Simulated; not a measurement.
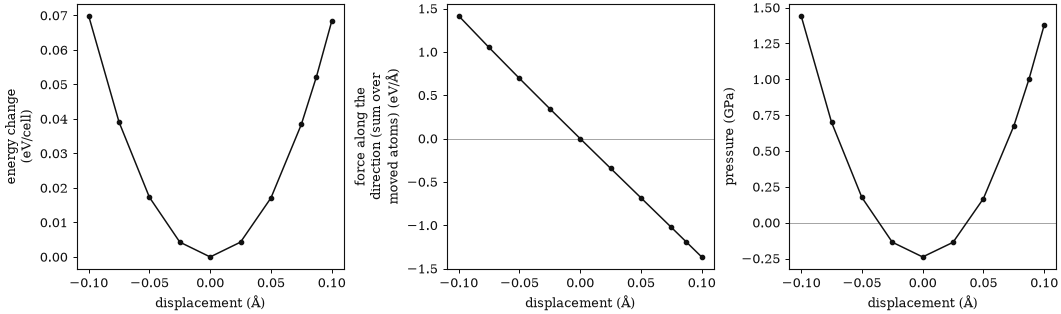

Caption: Energy change, force along the direction (sum over moved atoms) and pressure against displacement for TaN, space group P-6m2 (No. 187).

The energy rises on both sides of the starting structure, which is therefore the lowest of these points. The energy change is 0.0699 eV/cell at displacement −0.1000 Å and 0.0683 eV/cell at 0.1000 Å; the lowest computed point is at displacement 0.0000 Å (0.0000 eV/cell), in a single well. The force along the direction (sum over moved atoms) falls from 1.42 eV/Å at displacement −0.1000 Å to −1.36 eV/Å at 0.1000 Å, and changes sign near 0.000 Å. The pressure goes from 1.443 GPa at displacement −0.1000 Å to 1.378 GPa at 0.1000 Å, not monotonically, with a low of −0.239 GPa at 0.0000 Å, and changes sign near −0.036 Å and 0.036 Å. The harmonic force constant k (E = k x²/2 near the start) is 13.7 eV/Å².

How it was computed, with an electronic-structure code: all atoms of one element of a crystal moved along a line, all else fixed, by plane-wave density functional theory with PAW datasets, free energies less that of the undisturbed cell, pressure positive in compression; scalar-relativistic. Level: r2SCAN, no spin polarisation.

| setting | value |
| --- | --- |
| wave cutoff | 500 eV |
| k mesh | 18×18×16 |
| occupations | Gaussian |
| smearing width | 0.15 eV |
| k shift | (0, 0, 0) (mesh steps) |
| start | as given |
| moved element | N |
| direction | (0.5774, 0.5774, 0.5774) (Cartesian unit vector) |

Starting cell:
```yaml
crystal:
  lattice:
    - [2.93800, 0.00000, 0.00000]
    - [-1.46900, 2.54438, 0.00000]
    - [0.00000, 0.00000, 2.88300]
  atoms:
    - { symbol: Ta, position: [0.33333, 0.66667, 0.50000] }
    - { symbol: N, position: [0.00000, 0.00000, 0.00000] }
```

Caveats: reference crystal is not relaxed.

Time and hardware: 10 of the runs behind this (r2SCAN single point; inputs of 2 atoms) took 29 to 68 s of wall time each (median 49 s), on one thread of AMD EPYC 9R45 (Zen 5) or Arm Neoverse V1. Launch command: `dft run input.yaml --threads 1 --pin off --max-ram 2560MiB --backend cpu --events-out ev --progress --plain --runs-dir out`. The hosts were shared, so the times are rough. The program was a development build.
